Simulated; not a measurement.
```
In Se
1.0
     0.00000   -4.10110    0.00000
     1.64238    0.00000   -4.80226
     9.98835    1.23033    4.64855
In Se
4 4
Direct
  0.96645 0.84034 0.38817
  0.61645 0.34034 0.88817
  0.03355 0.15966 0.61183
  0.38355 0.65966 0.11183
  0.89855 0.99329 0.16184
  0.54855 0.49329 0.66184
  0.10145 0.00671 0.83816
  0.45145 0.50671 0.33816
```

Space group P-1; not relaxed (largest force 0.8 eV/Å).

Computed with DFT r2SCAN, scalar-relativistic, plane waves, PAW.

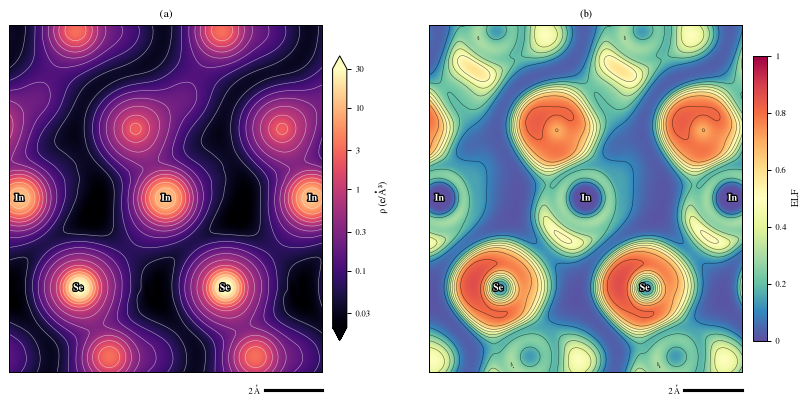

InSe. (a) valence pseudo-density; (b) electron localisation function on the (101̄) plane of the conventional cell.

In a PAW calculation such maps are meaningful between the atoms, not at the nuclei.

Q: What do the fields say about this system?

A: The section cuts through In and Se sites.
Atoms just off the plane (In, 0.6 Å away and Se, 0.6 Å away) can leave unmarked features too.
Between the atoms the lowest density in this plane is 0.02 e/Å³.
The ELF also peaks beside Se, away from the bonds: lone-pair regions.

Q: Metal or insulator at this level of theory?

A: It is gapped, with a Kohn–Sham gap of 0.95 eV at the computed k-points, an upper bound to the gap of this method.

Run time: the r2SCAN single point behind this (8 atoms in its input) took 73 s on 2 threads of Intel Xeon Platinum 8259CL (Skylake/Cascade Lake), with a peak memory of 1.4 GiB. Launch command: `dft run input.yaml --threads 2 --pin off --max-ram 5120MiB --backend cpu --events-out ev --progress --plain --runs-dir out`. The host was shared, and the program was a development build.
